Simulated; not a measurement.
## A series of single points on SiC

System: SiC (Imm2, 2 atoms in the cell).
Method: DFT r2SCAN, scalar-relativistic, plane waves, PAW, no spin polarisation.

The 6 runs differ only in the geometry, by a shift of atoms along one path in a fixed cell. The shift s is measured from run 4: C2 moves along the Cartesian direction (0.00, 0.00, −1.00). The structure derives from an entry of the Crystallography Open Database.

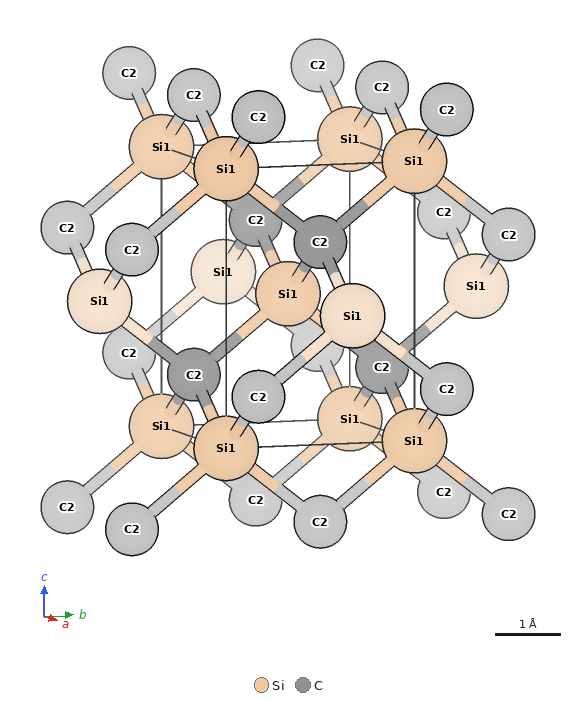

Figure 1. The structure of run 4 (ball-and-stick view of the cell 2 times as large as that of the calculation, set on its symmetry axes, seen slightly off an axis; neighbours outside the cell are drawn fainter; atoms are numbered from 1 in the order of the input). An atom can appear more than once, as a periodic image.

## Input of run 4
```yaml
crystal:
  lattice:
    - [0.0, 2.174, 2.174]
    - [2.174, 0.0, 2.174]
    - [2.174, 2.174, 0.0]
  atoms:
    - { symbol: Si, position: [0.0, 0.0, 0.0] }
    - { symbol: C, position: [0.775873965, 0.775873965, 0.724126035] }
basis:
  ecutwfc: 500
kpoints:
  mp_grid: { grid: [12, 12, 12] }
hamiltonian:
  xc: r2scan
scf:
  occupations: { method: gaussian, width: 0.05 }
output:
  forces: true
  stress: true
  eigenvalues: true
```

Command:
```bash
dft run input.yaml --threads 1 --pin off --max-ram 2560MiB --backend cpu --events-out ev --progress --plain --runs-dir out
```

Run 3 differs from it as follows:
```diff
-    - { symbol: C, position: [0.775873965, 0.775873965, 0.724126035] }
+    - { symbol: C, position: [0.7931232751, 0.7931232751, 0.7068767249] }
```

## Results, with one run withheld

| run | shift s of C2 (Å) | free energy per atom, from the lowest run given (meV) | pressure (GPa) | gap on the mesh (eV) | force along the path (eV/Å) |
| --- | --- | --- | --- | --- | --- |
| 1 | −0.1500 | 322.38 | 9.58 | 0.51 | 4.797 |
| 2 | −0.1125 | 237.85 | 7.44 | 0.66 | 4.212 |
| 3 | −0.0750 | ? | ? | ? | ? |
| 4 | 0.0000 | 55.71 | 2.88 | 1.16 | 2.212 |
| 5 | 0.0750 | 0.00 | 1.49 | 1.52 | 0.748 |
| 6 | 0.2625 | 103.80 | 4.07 | 0.98 | −2.912 |

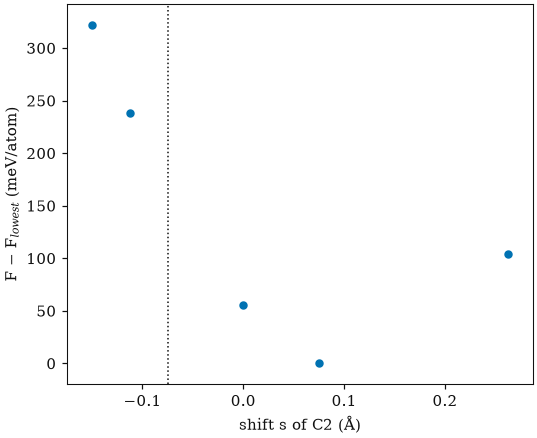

Figure 2. Free energy per atom of the runs given; the dotted line marks run 3.

What should run 3 give?

A cubic polynomial in the coordinate, fitted to the 5 runs given, misses them by at most 0.38 meV per atom. With x = s − 0.0150, it reads F = 40.545 − 963.4 x + 4682.8 x² + 979.95 x³ (meV per atom). At run 3 it gives 164.47 meV per atom, and the run itself gives 164.73. The slope of the fit gives a force −dF/ds of 3.565 eV/Å along the path (summed over the atoms that move), and the printed forces give 3.581 eV/Å. The fit has its minimum at s = 0.1147 Å. The gap on the mesh lies between 0.51 eV (run 1) and 1.52 eV (run 5); run 3 has 0.82 eV. These are gaps of this functional on this mesh, which can miss the band edges; they aren't the measured gap.

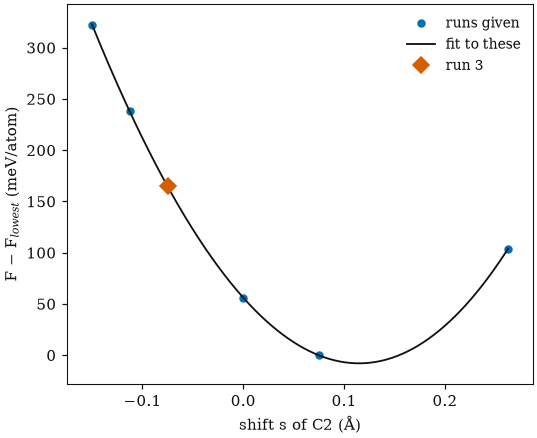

Figure 3. The fit and the withheld run.

## Output, shortened to warnings, some set-up lines, iterations and results (run 3)
```
Basis set: ecut = 500 eV, 531 PW (Γ), exchange–correlation on 96×96×96 points (64 copies of the dense FFT grid, shifted against one another)
Symmetry: 4 space group operations
k-points: 280 of 1728 (time reversal used)
Initial density: superposition of atomic densities (neutral atoms: chi_scale 0, normalization atom), corrected by the library's trained network
[...]
SCF iter   1: F=—  HF=-890.947027 eV  |F-HF|=—  |Δ(HF+E_count)|=         —  Δρ=6.10e-3  dr2=5.76e-3  dr2_τ=2.07e-1  ethr=1.77e-3  ⟨swp⟩=6.0  Hψ=18883  notcnv=0
SCF iter   2: F=—  HF=-890.990006 eV  |F-HF|=—  |Δ(HF+E_count)|=   4.30e-2  Δρ=4.08e-3  dr2=1.81e-3  dr2_τ=4.32e-5  ethr=7.21e-5  ⟨swp⟩=2.0  Hψ=6720  notcnv=0
SCF iter   3: F=—  HF=-890.990014 eV  |F-HF|=—  |Δ(HF+E_count)|=   7.74e-6  Δρ=5.79e-4  dr2=4.28e-5  dr2_τ=1.07e-5  ethr=2.27e-5  ⟨swp⟩=2.1  Hψ=3381  notcnv=0
SCF iter   4: F=—  HF=-890.990032 eV  |F-HF|=—  |Δ(HF+E_count)|=   1.84e-5  Δρ=8.95e-5  dr2=1.01e-6  dr2_τ=2.16e-8  ethr=5.35e-7  ⟨swp⟩=2.0  Hψ=3362  notcnv=0
SCF iter   5: F=—  HF=-890.990033 eV  |F-HF|=—  |Δ(HF+E_count)|=   5.23e-7  Δρ=3.14e-5  dr2=2.38e-7  dr2_τ=1.64e-8  ethr=1.26e-8  ⟨swp⟩=2.0  Hψ=3345  notcnv=0
SCF iter   6: F=-890.990032 eV  HF=-890.990032 eV  |F-HF|=2.53e-9  |Δ(HF+E_count)|=   4.65e-8  Δρ=5.90e-6  dr2=3.01e-9  dr2_τ=2.39e-10  ethr=1.25e-9  ⟨swp⟩=4.8  Hψ=9102  …
SCF 1 converged in 6 iterations: F = -890.990032 eV  dr2 = 3.01e-9
SCF converged after 6 iterations
Free energy (F): -890.990032 eV
Harris-Foulkes:  -890.990032 eV  (|F-HF|=2.53e-9)
Internal energy: -890.990032 eV  (E = F + TS)
E sigma→0 (E₀):  -890.990032 eV
Fermi energy:    10.640914 eV
--- Per-component energies (eV) ---
  E_band       = 25.871397
  E_kinetic    = 136.833107
  E_local      = -104.683399  (includes V_loc(G=0)·N_el)
  E_nonlocal   = 50.767796
  E_hartree    = 32.756098
  E_xc         = -101.558888
  E_vxc        = -118.927236  (∫ρ·V_xc dr)
  E_paw        = -620.372191  (= ΣΔE_a)
  E_vpaw       = -9.225252  (= ΣTr[D̂ρ^β])
  E_aug_tail   = 0.000009  (compensation charges beyond the density's cutoff)
  E_vtau       = 5.594210  (kinetic-family band-sum trace: ∫τ·v_τ [+ j·A + Jᵃ·Aᵃ] dr)
  E_ewald      = -284.631357
  E_core_change = -0.101207  (= ΣΔE_core)
  E_smearing   = -0.000000  (= −TS)
  E_closure    = 0.000000  (closes the sum)
  Σ components = -890.990032   (vs F -890.990032, Δ=0.00e0)
--- Forces (eV/Å), atoms counted from 1 ---
  atom   1  Si    -0.00000000    -0.00000000     3.58130246
  atom   2  C      0.00000000    -0.00000000    -3.58133944
  max |Σ_I F_I| component: 3.70e-5 eV/Å
--- Stress (GPa, compression-positive) ---
        7.810718      12.066512       0.000000
       12.066512       7.810718       0.000000
        0.000000       0.000000       1.178687
  P = ⅓ Tr σ = 5.6000 GPa (56.000 kbar)
```

Time and hardware: 6 timed runs behind this (r2SCAN single point; inputs of 2 atoms) took 19 to 22 s of wall time each (median 20 s), on one thread of Intel Xeon at 2.5 GHz (Skylake/Cascade Lake). The hosts were shared with other jobs. The program was a development build.
